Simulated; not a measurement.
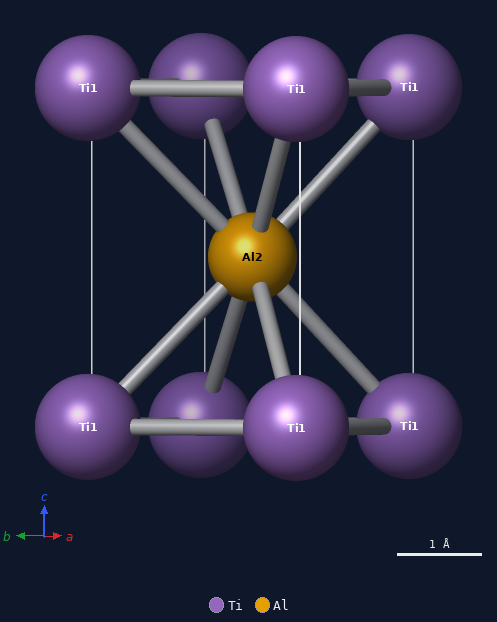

Figure 1. The input geometry (ball-and-stick view of the cell of the calculation, seen at an oblique angle; atoms are numbered from 1 in the order of the input). An atom can appear more than once, as a periodic image.

Single-point calculation of TiAl

System: TiAl (Pmm2, 2 atoms in the cell).
Method: DFT PBE, scalar-relativistic, plane waves, PAW, no spin polarisation.

The structure derives from an entry of the Crystallography Open Database. It belongs to a series of runs on one base structure; here: atom 1 (Ti) moved by (-0.100, +0.000) A along x and z. Figures and captions count atoms from 1; the log counts them from 0 in places.

The program's output:
```
Engine: dft, aarch64-unknown-linux-gnu
Pseudopotentials: kind: paw
Pseudopotential: Ti, paw, valence charge 12, recommended cutoff 420 eV (normal), Ti.paw
Pseudopotential: Al, paw, valence charge 3, recommended cutoff 420 eV (normal), Al.paw
Functional definition: PBE
  parameter kappa = 0.804
  parameter beta = 0.06672455060314922
  exchange = pbe_x(kappa = kappa, mu = beta*pi^2/3)
  correlation = pbe_c(beta = beta)
Crystal: 2 atoms, lattice volume = 32.677 Å³
Basis set: ecut = 420 eV, 657 PW (Γ), exchange–correlation on 40×40×60 points (8 copies of the dense FFT grid, shifted against one another)
Bands: 12, of which v1, the nominal top of the filled ones, is band 8 counted from 1 (7 counted from 0)
Symmetry: 4 space group operations
Space group: Pmm2 (ITA 25), of the structure as read, at distance tolerance 3.2e-5 Å
k-points: 567 of 3072 (time reversal used)
Non-local potential: Ti, projectors of the file, l = 0: 3, l = 1: 2, l = 2: 3, l = 3: 1
Non-local potential: Al, projectors of the file, l = 0: 2, l = 1: 2, l = 2: 1
PAW form: soft (Blöchl's): semilocal exchange-correlation on the pseudo side does not see the compensation charge
PAW one-centre angular grid: Ti, 590 points (default); XC on 64 Gauss nodes
PAW one-centre angular grid: Al, 110 points (default); XC on 64 Gauss nodes
Initial density: superposition of atomic densities (neutral atoms: chi_scale 0, normalization atom), corrected by the library's trained network
Initial wavefunctions: pseudopotential atomic-orbital guess
Functional: x = pbe(κ = 0.804, μ = 0.2195149727645171), c = pbe(β = 0.06672455060314922)
SCF iter   1: F=—  HF=-3037.968643 eV  |F-HF|=—  |Δ(HF+E_count)|=         —  Δρ=3.19e-3  dr2=2.82e-3  ethr=1.77e-3  ⟨swp⟩=5.0  Hψ=33979  notcnv=0
preconditioner: auto → none  [metal: Δε(μ)=0.007 eV  Ē_g=5.243 eV  σ=0.150 eV  W_gap=0.03  n_scr=6 (ndim 8)  ℏωp=17.2 eV  f_vac=0.000  D(μ)=1.82/eV (n_scr^D=20)  sad-step TF]
SCF iter   2: F=—  HF=-3037.968365 eV  |F-HF|=—  |Δ(HF+E_count)|=   2.77e-4  Δρ=1.90e-3  dr2=1.33e-3  ethr=1.88e-5  ⟨swp⟩=1.0  Hψ=11355  notcnv=0
SCF iter   3: F=—  HF=-3037.968252 eV  |F-HF|=—  |Δ(HF+E_count)|=   1.13e-4  Δρ=1.21e-4  dr2=2.07e-6  ethr=8.89e-6  ⟨swp⟩=1.8  Hψ=7755  notcnv=0
SCF iter   4: F=—  HF=-3037.968310 eV  |F-HF|=—  |Δ(HF+E_count)|=   5.85e-5  Δρ=3.55e-5  dr2=2.05e-7  ethr=1.38e-8  ⟨swp⟩=2.1  Hψ=10383  notcnv=0
iter 5 did not close the SCF: its close was put off for the readings that it lacked (scf_convergence_deferred on its scf_iter line)
SCF iter   5: F=-3037.968310 eV  HF=-3037.968310 eV  |F-HF|=1.78e-8  |Δ(HF+E_count)|=   4.33e-8  Δρ=1.05e-5  dr2=2.92e-8  ethr=1.37e-9  ⟨swp⟩=2.1  Hψ=10263  notcnv=0
SCF iter   6: F=-3037.968310 eV  HF=-3037.968310 eV  |F-HF|=2.16e-10  |Δ(HF+E_count)|=   7.29e-9  Δρ=1.50e-6  dr2=5.76e-10  ethr=1.95e-10  ⟨swp⟩=4.3  Hψ=32164  notcnv=0
SCF 1 converged in 6 iterations: F = -3037.968310 eV  dr2 = 5.76e-10
  greatest PAW one-centre occupation: 0.999 electrons in one spin orbital (limit 2), on the Ti atom at site 0 (counted from 0), in its partial waves of l = 0
```

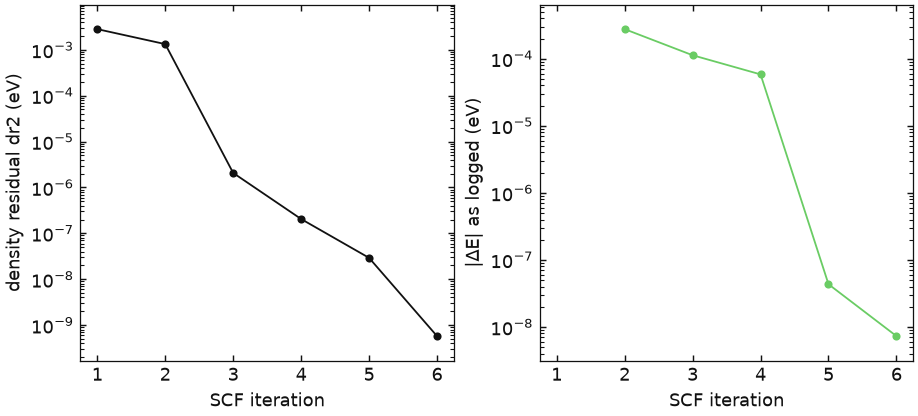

Figure 2. Convergence of the self-consistent field: density residual dr2 and size of the energy change against the SCF iteration. The residual falls at every step.

```
SCF converged after 6 iterations
Free energy (F): -3037.968310 eV
Harris-Foulkes:  -3037.968310 eV  (|F-HF|=2.16e-10)
Internal energy: -3037.947706 eV  (E = F + TS)
E sigma→0 (E₀):  -3037.958008 eV
Entropy (-TS):   -0.020604 eV (-10.302 meV/atom)
Fermi energy:    10.886840 eV
--- Per-component energies (eV) ---
  E_band       = -166.192896
  E_kinetic    = 296.210210
  E_local      = -1078.556630  (includes V_loc(G=0)·N_el)
  E_nonlocal   = 19.103525
  E_hartree    = 461.880198
  E_xc         = -137.645302
  E_vxc        = -151.487345  (∫ρ·V_xc dr)
  E_paw        = -1515.513859  (= ΣΔE_a)
  E_vpaw       = -175.222796  (= ΣTr[D̂ρ^β])
  E_aug_tail   = 0.000119  (compensation charges beyond the density's cutoff)
  E_ewald      = -1083.425967
  E_smearing   = -0.020604  (= −TS)
  E_closure    = -0.000000  (closes the sum)
  Σ components = -3037.968310   (vs F -3037.968310, Δ=0.00e0)
--- Forces (eV/Å), atoms counted from 1 ---
  atom   1  Ti     0.43303477     0.00000000     0.00000000
  atom   2  Al    -0.43303360     0.00000000     0.00000000
  max |Σ_I F_I| component: 1.16e-6 eV/Å
--- Stress (GPa, compression-positive) ---
       -0.885856       0.000000       0.000000
        0.000000      -0.737353       0.000000
        0.000000       0.000000       0.250832
  P = ⅓ Tr σ = -0.4575 GPa (-4.575 kbar)
--- Band table (eV; the first three rows and the last of 567) ---
  k-point 0: bands = ["-45.7284", "-22.1270", "-21.7041", "-21.7040", "1.8917", "9.0543", "10.0481", "10.5891", "13.0077", "13.0219", "14.1353", "17.0663"]
  k-point 1: bands = ["-45.7284", "-22.1282", "-21.7041", "-21.7039", "1.9558", "8.7551", "10.0591", "10.7386", "12.9805", "12.9937", "14.1363", "17.2873"]
  k-point 2: bands = ["-45.7283", "-22.1314", "-21.7040", "-21.7038", "2.1443", "8.0906", "10.0897", "11.0016", "12.9083", "12.9196", "14.1388", "17.8848"]
  k-point 566: bands = ["-45.6199", "-22.0939", "-22.0934", "-22.0321", "8.4013", "8.6202", "8.6329", "12.5503", "12.9946", "13.5582", "14.9722", "15.0079"]
```

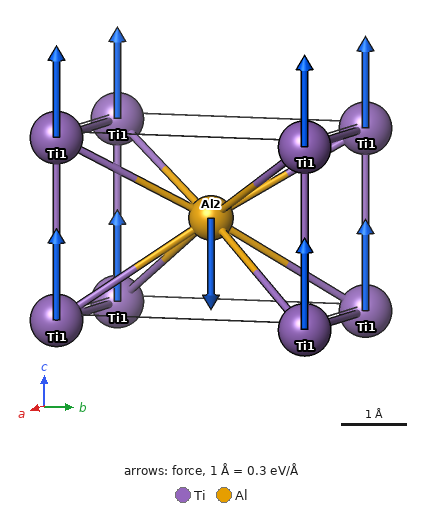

Figure 3. Forces on the atoms as blue arrows (ball-and-stick view of the cell of the calculation, set on other vectors, seen slightly off an axis; atoms are numbered from 1 in the order of the input). The largest act on Ti1 (0.43 eV/Å); Al2 (0.43 eV/Å). The geometry is not a stationary point of this energy.

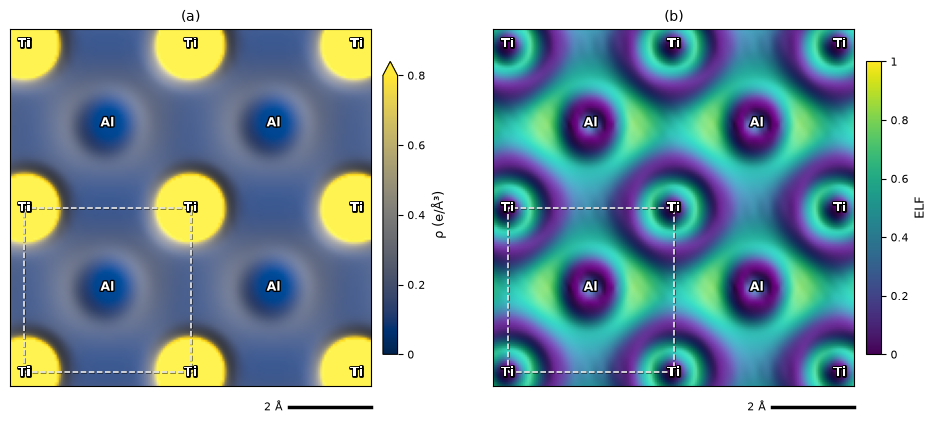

Figure 4. (a) valence electron density; (b) ELF on the (101̄) plane of the conventional cell. Atoms in the plane: Ti and Al. Ti–Al (2.81 Å): ρ at the midpoint is about 0.21 e/Å³; the ELF is about 0.35 at the midpoint, which marks metallic bonding. Ti–Al (2.90 Å): ρ is about 0.19 e/Å³ halfway; the ELF is about 0.40 at the midpoint, which marks nearly free electrons, as in a simple metal. Away from the nuclei the density in this plane falls to 0.13 e/Å³ at its lowest. The strong features right at Ti lie inside the PAW spheres (semicore, d or f shells) and say nothing about bonding. The plotted fields are those of the smooth pseudo-waves, so they aren't physical inside the PAW spheres.

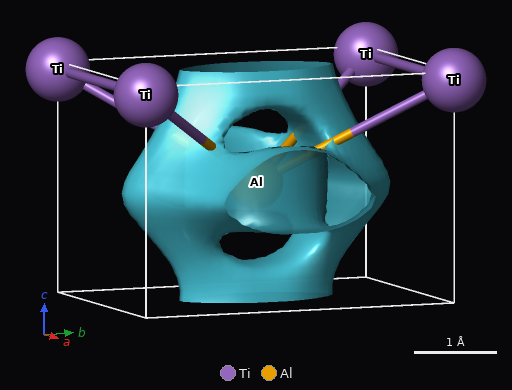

Figure 5. Isosurface of the ELF at 0.6 (cyan), seen slightly off an axis. Only the valence region is drawn (cores and ρ < 0.01 e/Å³ removed). Sticks mark near contacts. The outline is the cell set on symmetry axes. The ELF exceeds this value in sheets that run through the cell in two directions, counted in one cell of 2 atoms. Along the contacts the grid gives the following. Ti–Ti (2.84 Å): the ELF is about 0.30 at the midpoint; no shared electron pair.

The run was set up as follows.

The input:
```yaml
crystal:
  lattice:
    - [2.8373, 0.0, 0.0]
    - [0.0, 2.8373, 0.0]
    - [0.0, 0.0, 4.0591]
  atoms:
    - { symbol: Ti, position: [-0.035244775, 0.0, 0.0] }
    - { symbol: Al, position: [0.5, 0.5, 0.5] }
basis:
  ecutwfc: 420
kpoints:
  mp_grid: { grid: [16, 16, 12] }
hamiltonian:
  xc: pbe
scf:
  occupations: { method: gaussian, width: 0.15 }
output:
  forces: true
  stress: true
  eigenvalues: true
  write_density: true
  write_potential: true
  elf: true
  volumetric_format: npy
```

Launched with:
```bash
dft run input.yaml --threads 1 --pin off --max-ram 2560MiB --backend cpu --events-out ev --progress --plain --runs-dir out
```

Summary:

```tsv
quantity	value
outcome	converged
space group (tolerance 0.01 Å)	Pmm2 (25)
electrons treated	15
free energy	−3037.9683 eV
Fermi energy	10.887 eV
gap on the k-point mesh	none (metallic)
pressure	−0.46 GPa
largest force (length of the vector)	0.433 eV/Å
hardware	1 thread of Arm Neoverse V1, 24 GiB of memory available, shared host
wall time	24 s
peak memory	0.53 GiB
```
